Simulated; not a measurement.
System: Cd.

```
CELL_PARAMETERS angstrom
2.55849 -2.55849 0.00000
2.55849 2.55849 0.00000
0.00000 0.00000 3.21960
ATOMIC_POSITIONS crystal
Cd 0.00000 0.00000 0.00000
Cd 0.50000 0.50000 0.50000
```

Space group I4/mmm; a cell that goes back to a database of computed crystals (as listed there, or changed since), not necessarily the ambient phase; computed pressure about 5 GPa in this cell.

All numbers below come from an electronic-structure code, DFT PBE, scalar-relativistic, plane waves, PAW.

Q: What will maps of the valence pseudo-density and electron localisation function show?

A: Cd–Cd (3.02 Å): the density is about 0.18 e/Å³ at the midpoint; the ELF is about 0.20 at the midpoint: no localised pair shows between them.
Cd–Cd (3.22 Å): the density is about 0.15 e/Å³ at the midpoint; the ELF is about 0.25 at the midpoint (no localised pair shows between them).

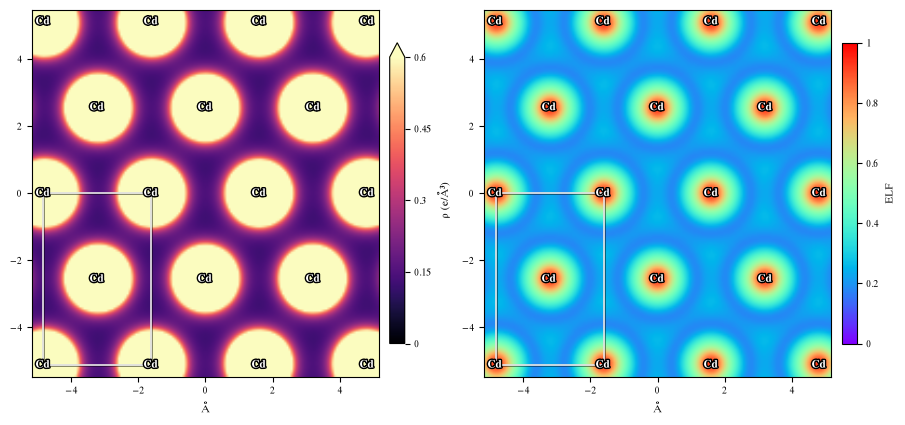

Computed valence pseudo-density and electron localisation function on the (110) plane of the conventional cell, in this order. 

Timing: the PBE single point behind this took 7.5 s (wall time) on one thread of Arm Neoverse V2, with a peak memory of 0.38 GiB. Command: `dft run input.yaml --threads 1 --pin off --max-ram 2048MiB --backend cpu --events-out ev --progress --plain --runs-dir out`. The host was shared, and the program was a development build.
